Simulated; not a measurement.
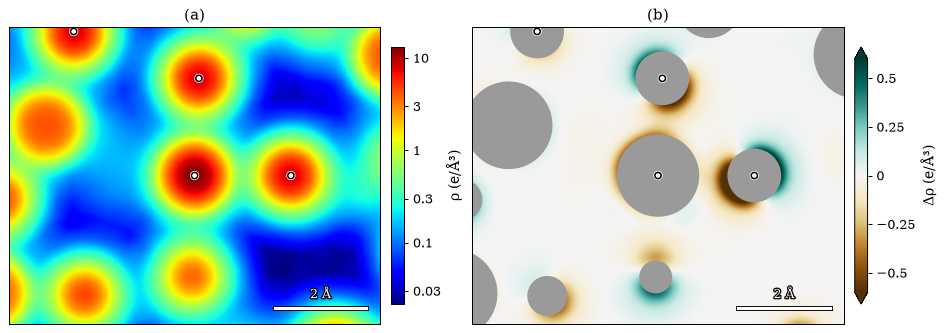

A point defect in ZrO2, in a 48-site supercell (relaxed): (a) valence pseudo-density and (b) its difference from the perfect crystal, on a plane through the defect site (centre) and two of its neighbours; periodic copies of the defect may show near the edges. Circles mark nuclei; grey discs cover the cores in (b).

Host space group P2_1/c; k mesh 2×2×2, Gaussian smearing of 0.05 eV; spin-polarised. Periodic copies of the defect are only 8.6 Å apart, so its states may overlap. The defect started at one place with small seeded moments; other sites and spin states weren't tried.

All numbers below come from DFT PBE, scalar-relativistic, plane waves, PAW.

Which defect is it: interstitial Li, an oxygen vacancy or In on a zirconium site?

Answer. In on a zirconium site: the site holds an atom whose density differs from that of its host twins. Counted by group (filled d shells left out), the cell holds 1 valence electron fewer than the perfect one, and no moment. The electron count is odd, yet no moment remains: both spins share partly filled bands (by smearing, or filled at some k-points only), which isn't shown to be the ground state.

Run times: 2 min (neutral defect) and 6.9 s (perfect supercell), on 4 threads of AMD EPYC 9R45 96-Core Processor (Zen 5) (shared host).
